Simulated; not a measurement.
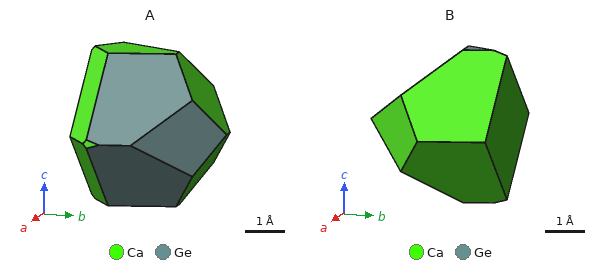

Computed Voronoi cells of the 2 sites of this structure, drawn to one scale and in one orientation; each face has the colour of the neighbour behind it.

CaGe, space group Cmcm (No. 63), a = 4.559 Å, b = 10.774 Å, c = 4.024 Å, α = 90.00°, β = 90.00°, γ = 90.00°

| site | Wyckoff | x | y | z |
| --- | --- | --- | --- | --- |
| Ca | 4c | 0.0000 | 0.3639 | 0.7500 |
| Ge | 4c | 0.0000 | 0.0754 | 0.7500 |

The structure is the input geometry of an electronic-structure calculation and need not be at equilibrium.

Which cell belongs to which site?

A is Ca (15 faces above 1 % of the solid angle, 27.6 Å³, mostly facing Ge); B is Ge (9 faces above 1 % of the solid angle, 21.8 Å³, mostly facing Ca).

Run time: the run behind this (4 atoms in its input) took 4 min of wall time on one thread (processor not recorded). The program was a development build.
